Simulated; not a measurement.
## Single-point calculation, with input and output: Ta$_{16}$O$_{31}$ (part 1 of 3)

Ta$_{16}$O$_{31}$ (defect cell, 47 atoms in the cell), computed with DFT PBE, scalar-relativistic, plane waves, PAW, spin-polarised.

The structure derives from a Materials Project entry.

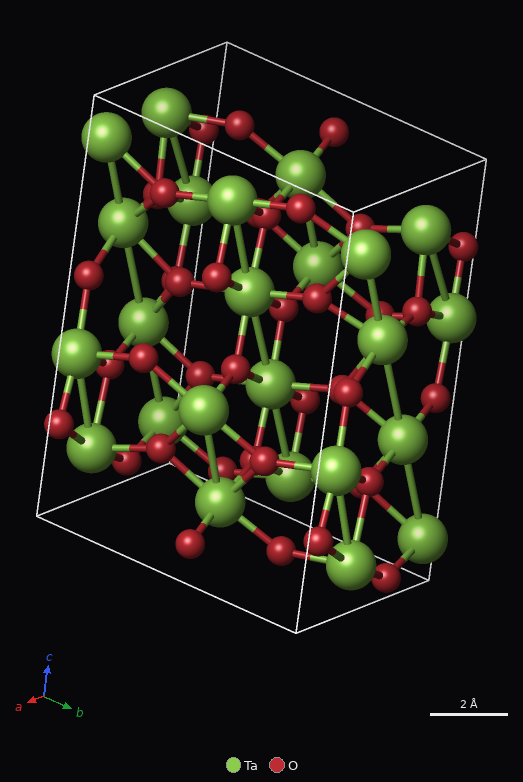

Figure 1. The input geometry (ball-and-stick view of the cell of the calculation, seen slightly off an axis). An atom can appear more than once, as a periodic image.

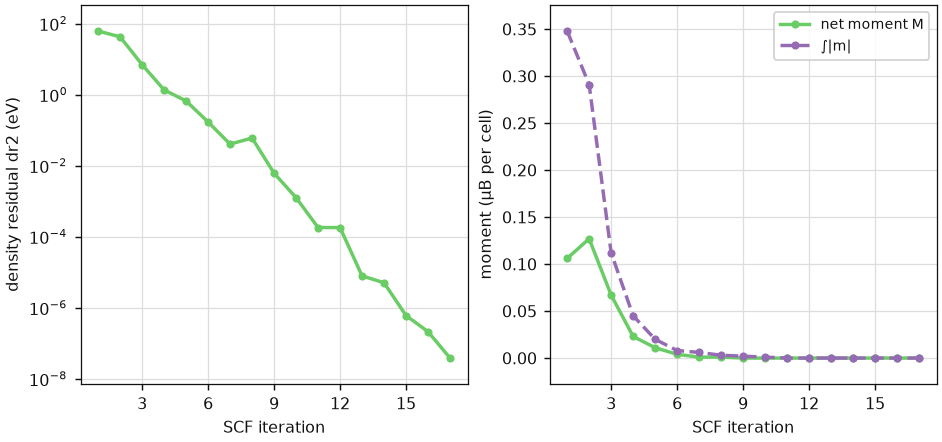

Figure 2. Convergence of the self-consistent field: density residual dr2 and magnetic moment against the SCF iteration. The residual falls almost steadily, with no more than small rises. The net moment goes from 0.1 to 0.0 μB per cell, and ∫|m| falls to zero.

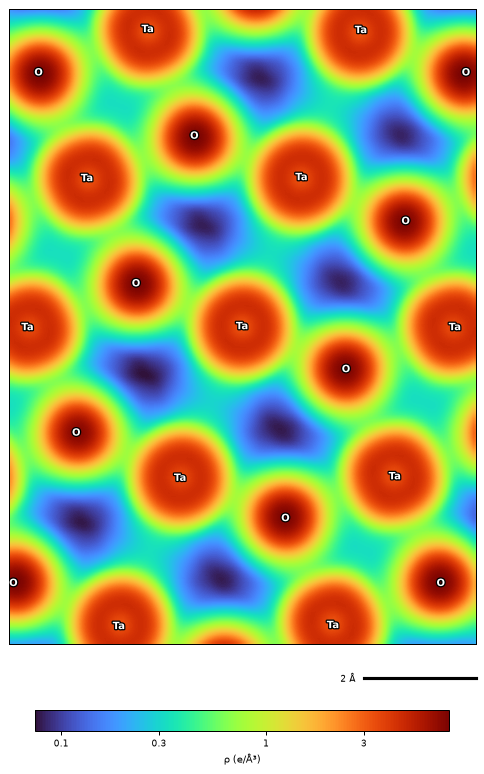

Figure 3. Valence electron density on the (010) plane of the calculation cell. The section cuts through Ta and O sites. Ta–O (2.03 Å): ρ at the midpoint is about 0.81 e/Å³. Ta–O (2.08 Å): ρ is about 0.69 e/Å³ halfway. Ta–O (2.11 Å): the density is about 0.64 e/Å³ at the midpoint. Away from the nuclei the density in this plane falls to 0.07 e/Å³ at its lowest. In a PAW calculation such maps are meaningful between the atoms, not at the nuclei.

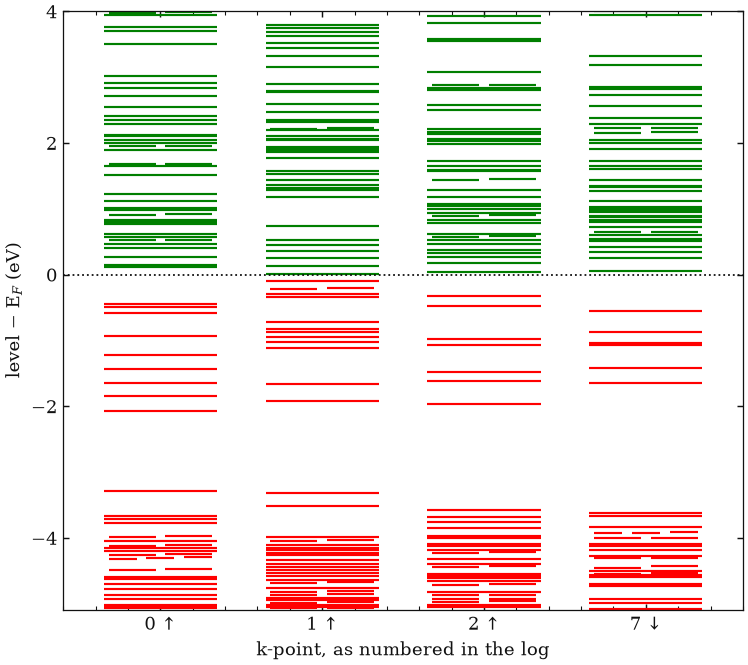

Figure 4. Kohn–Sham levels near the Fermi level (dotted) at the few k-points that the log prints; levels within 0.02 eV of each other stand side by side. The system is metallic on the full mesh.

These pictures come from the run below.

Input:
```yaml
crystal:
  lattice:
    - [5.007146, -5.007146, -2.876101]
    - [-5.007146, -5.007146, 2.876101]
    - [-5.007146, 5.007146, -8.628303]
  atoms:
    - { symbol: Ta, position: [0.8557195468, 0.0002711535, 0.8815103679], spin: 0.2 }
    - { symbol: Ta, position: [0.618986334, -0.0050515803, 0.6473355284] }
    - { symbol: Ta, position: [0.3802776053, 0.5069344154, 0.8729224673] }
    - { symbol: Ta, position: [0.3603547036, 0.0004354093, 0.3794543564] }
    - { symbol: Ta, position: [0.1055441594, 0.0055509247, 0.113615259] }
    - { symbol: Ta, position: [0.1274596979, 0.5005319269, 0.6226456303] }
    - { symbol: Ta, position: [0.8812608061, 0.5004928679, 0.3758549174] }
    - { symbol: Ta, position: [0.631727004, 0.4917044957, 0.1236237393] }
    - { symbol: Ta, position: [0.4084152184, 0.0021427547, 0.8838161381], spin: 0.2 }
    - { symbol: Ta, position: [0.1113007314, 0.002043898, 0.6376673224] }
    - { symbol: Ta, position: [0.8526771645, -0.0016590851, 0.3667993027] }
    - { symbol: Ta, position: [0.8820750441, 0.5004900487, 0.8739729533] }
    - { symbol: Ta, position: [0.6270573976, 0.4920902528, 0.6222045722] }
    - { symbol: Ta, position: [0.6292674597, -0.0030301945, 0.1144892914], spin: 0.2 }
    - { symbol: Ta, position: [0.3789648673, 0.5014520236, 0.3744104247] }
    - { symbol: Ta, position: [0.1329317333, 0.5074938579, 0.1259639667] }
    - { symbol: O, position: [0.386430248, 0.0003377821, 0.6873455171], spin: 0.2 }
    - { symbol: O, position: [0.1715615426, 0.5122351694, 0.9501290978] }
    - { symbol: O, position: [0.1440062636, -0.0001472251, 0.4509144213] }
    - { symbol: O, position: [0.9224652683, 0.0003989762, 0.2086012283], spin: 0.2 }
    - { symbol: O, position: [0.9107837866, 0.4949827347, 0.6935460281] }
    - { symbol: O, position: [0.6594116664, 0.4947655185, 0.4438774085] }
    - { symbol: O, position: [0.416401195, 0.4978429431, 0.196959467] }
    - { symbol: O, position: [0.0931994825, 0.0025222831, 0.8046026013] }
    - { symbol: O, position: [0.8417577503, -0.0018730011, 0.5510676821] }
    - { symbol: O, position: [0.595826358, 0.5002889837, 0.8037569809] }
    - { symbol: O, position: [0.5809918729, -0.0013589663, 0.3066897626] }
    - { symbol: O, position: [0.3464547133, 0.0017207408, 0.0500433397] }
    - { symbol: O, position: [0.3406505549, 0.4931955844, 0.5496794867] }
    - { symbol: O, position: [0.0940990165, 0.5038891961, 0.3030855384] }
    - { symbol: O, position: [0.8462530833, 0.501696723, 0.0540514404] }
    - { symbol: O, position: [0.9493592167, 0.7835840289, 0.9421015972], spin: 0.2 }
    - { symbol: O, position: [0.701096612, 0.7741275509, 0.6949414405], spin: 0.2 }
    - { symbol: O, position: [0.4469449764, 0.2908211316, 0.939493711], spin: 0.2 }
    - { symbol: O, position: [0.4459326186, 0.7942577239, 0.4517402856] }
    - { symbol: O, position: [0.1981396428, 0.8006607172, 0.1985411835] }
    - { symbol: O, position: [0.1960004469, 0.290756531, 0.699482536] }
    - { symbol: O, position: [0.9445411185, 0.2846744071, 0.4474298451] }
    - { symbol: O, position: [0.7084019974, 0.2849320714, 0.2032882828], spin: 0.2 }
    - { symbol: O, position: [0.3043239634, 0.716114359, 0.7948158007], spin: 0.2 }
    - { symbol: O, position: [0.0494830433, 0.7153322787, 0.555200676] }
    - { symbol: O, position: [0.8005188964, 0.7094317987, 0.302695209] }
    - { symbol: O, position: [0.8111299723, 0.2183113543, 0.8041992691], spin: 0.2 }
    - { symbol: O, position: [0.5494356978, 0.1986125242, 0.5542879261] }
    - { symbol: O, position: [0.5638748315, 0.7069898528, 0.0591276207], spin: 0.2 }
    - { symbol: O, position: [0.2989863784, 0.2058927318, 0.3024496562] }
    - { symbol: O, position: [0.0588783857, 0.2247544507, 0.0503239585], spin: 0.2 }
magnetization:
  spin_polarized: true
basis:
  ecutwfc: 420
  fft_grid_basis: typed
kpoints:
  mp_grid: { grid: [2, 2, 2] }
hamiltonian:
  xc: pbe
  pseudopotentials: { kind: paw }
scf:
  occupations: { method: gaussian, width: 0.05 }
output:
  forces: true
  stress: false
  eigenvalues: true
  bader: true
  write_density: true
  volumetric_format: npy
  populations: true
```

Command:
```bash
dft run input.yaml --threads 4 --pin off --max-ram 10240MiB --backend cpu --events-out ev --progress --plain --runs-dir out
```

The program's output:
```
Engine: dft, x86_64-unknown-linux-gnu
Pseudopotentials: kind: paw
Pseudopotential: Ta, paw, valence charge 13, recommended cutoff 420 eV (normal), Ta.paw
Pseudopotential: O, paw, valence charge 6, recommended cutoff 420 eV (normal), O.paw
Functional definition: PBE
  parameter kappa = 0.804
  parameter beta = 0.06672455060314922
  exchange = pbe_x(kappa = kappa, mu = beta*pi^2/3)
  correlation = pbe_c(beta = beta)
Crystal: 47 atoms, lattice volume = 576.866 Å³
Basis set: ecut = 420 eV, 11269 PW (Γ), exchange–correlation on 108×108×150 points (8 copies of the dense FFT grid, shifted against one another)
Bands: 246, of which v1, the nominal top of the filled ones, is band 197 counted from 1 (196 counted from 0)
Symmetry: 1 space group operations
Space group: P1 (ITA 1), of the structure as read, at distance tolerance 8.3e-5 Å
Magnetic group: BNS 1.1 (UNI 1), of the structure as read, at distance tolerance 8.3e-5 Å
k-points: 8
Non-local potential: Ta, projectors of the file, l = 0: 3, l = 1: 2, l = 2: 2, l = 3: 1
Non-local potential: O, projectors of the file, l = 0: 2, l = 1: 2, l = 2: 1
PAW form: soft (Blöchl's): semilocal exchange-correlation on the pseudo side does not see the compensation charge
PAW one-centre angular grid: Ta, 590 points (default); XC on 64 Gauss nodes
PAW one-centre angular grid: O, 110 points (default); XC on 64 Gauss nodes
Initial density: superposition of atomic densities (chi_scale 0.1, normalization cell, long waves kept (reshape's long-wave potential 0.52 eV rms))
Starting moments: Σ|m| = 2.6 μB on 13 of 47 sites
Initial wavefunctions: pseudopotential atomic-orbital guess
Functional: x = pbe(κ = 0.804, μ = 0.2195149727645171), c = pbe(β = 0.06672455060314922)
```

Time and hardware: the run behind this (47 atoms in its input) took 2.3 min (wall time) on 4 threads of AMD EPYC 9R45 (Zen 5), with a peak memory of 3.7 GiB. The host was shared, so the time is rough. The program was a development build.
